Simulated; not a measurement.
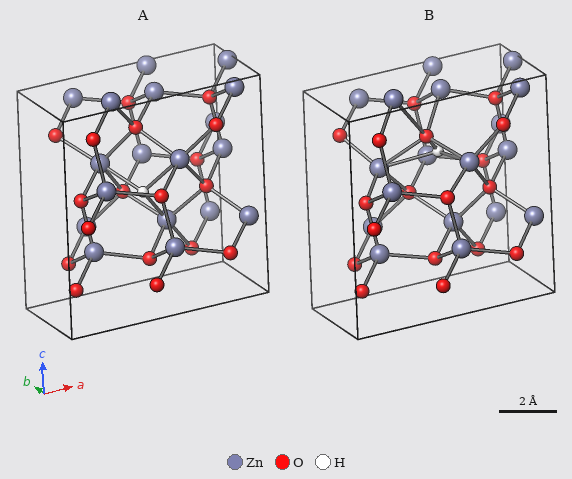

Two geometries of a defect cell of composition Zn18HO18 (cell charge +1), drawn at one scale. One is the start of a relaxation, the other its converged end. Style: ball-and-stick. Shown: the cell of the calculation (origin shifted), slightly off an axis.

All numbers below come from an electronic-structure code, DFT PBE, scalar-relativistic, plane waves, PAW. Settings: plane-wave cutoff 420 eV; k-point mesh 2 × 2 × 2; occupations gaussian; smearing width 0.02 eV; mesh shifted by (0.5, 0.5, 0.5); no spin polarisation; atoms relaxed in a fixed cell; force threshold 0.03 eV/Å; at most 40 steps.

> Which geometry has the lower energy?

Structure B is the relaxed one. Atoms near the defect were shaken at random by about 0.05 Å in each direction, so part of the fall in energy undoes that. The H atom moves most: 1.66 Å along [1 1 2]. Largest moves by element: H 1.66 Å, O 0.45 Å, Zn 0.29 Å. The cell stays as it was. Some distances before and after: H–O 2.321 → 0.986 Å, H–Zn 1.953 → 2.665 Å, O–Zn 1.981 → 2.671 Å, H–Zn 1.942 → 2.181 Å. New near contacts form, among them: H–O (2.32 → 0.99 Å). Bond angles that change, for instance: O–Zn–O 113.5° → 91.0°, O–Zn–O 111.9° → 91.3°, Zn–O–Zn 105.9° → 120.1°. After 12 accepted moves (13 points after the start) the energy has fallen by 2.834 eV per cell of the calculation. The largest force component goes from 0.47 to 0.029 eV/Å. The line search rejected the trial step at point 9 of the run, counted from 0. Cost: 3.9 min on 8 threads of Arm Neoverse V1, on a shared host, peak memory 2 GiB.

Limits of the set-up: the periodic images lie only 7.8 Å apart, so the values are limited by the cell's size; the cell is charged, on a uniform background, and energies carry no finite-size correction.
